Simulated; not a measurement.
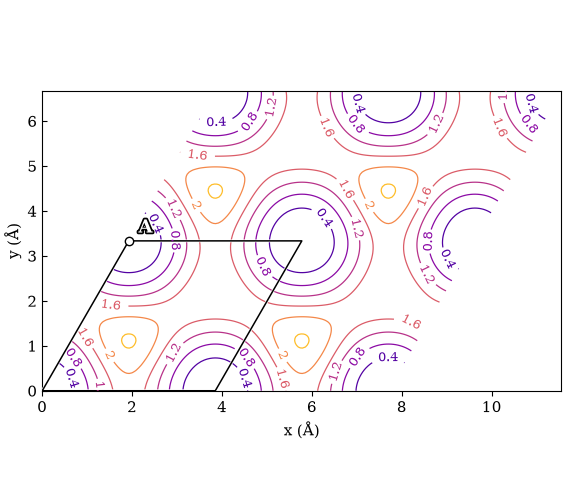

Si (Fd-3m, No. 227; 6 atoms in the cell). The crystal above one (1 1 1) plane is slid rigidly over the crystal below it (one fault a cell, nothing relaxed). Places are given modulo a cell vector. The map is drawn in real space over the plane of the slide. Grid: 6 × 6 points; 10 points were computed and 26 follow by symmetry. Energies: J/m², counted from the lowest grid point. Method: DFT r2SCAN, scalar-relativistic, plane waves, PAW. Settings: cutoff 500 eV, k-mesh 8×8×3 in the order of the run's cell vectors, gaussian smearing 0.05 eV, no spin polarisation.

Drawn: contour lines labelled in J/m², the outline of one cell of the 2 × 2 shown, the point A. Between grid points the surface is interpolated.

**What is the easiest way out of the well at A, and how high is the barrier?**

The easiest path leads from the well at (0/6, 0/6) of the cell vectors to its copy one period on. Its highest point lies about 1.8 J/m² above the bottom of the first well on the interpolated surface, at about (0.53, 0.94) of the cell vectors. The start is the relaxed structure and all else is held, so a fully relaxed path at this level can only be lower.

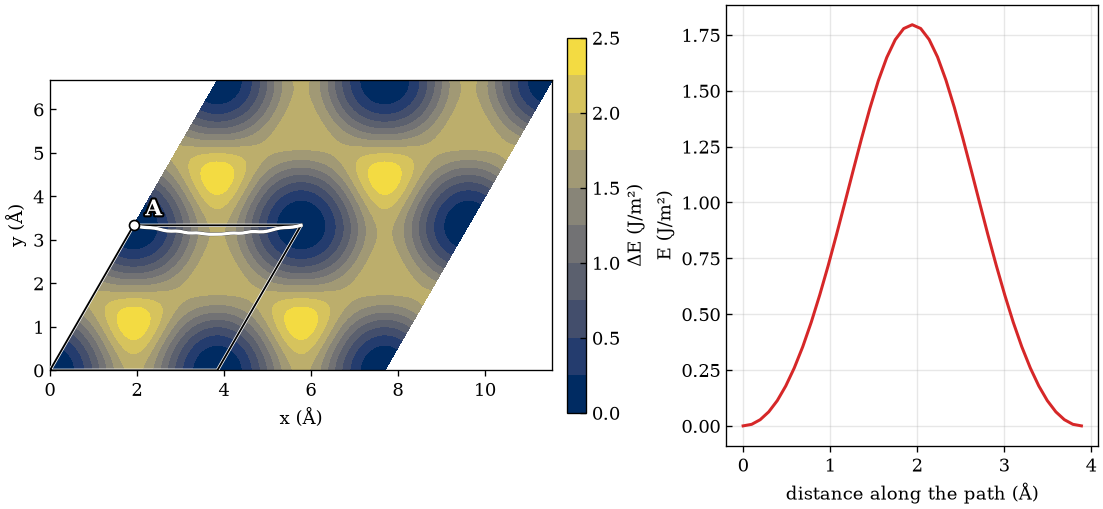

The picture shows filled contours, a line along the lowest path, the outline of one cell of the 2 × 2 shown, the energy along the path at the right. Between grid points the surface is interpolated.
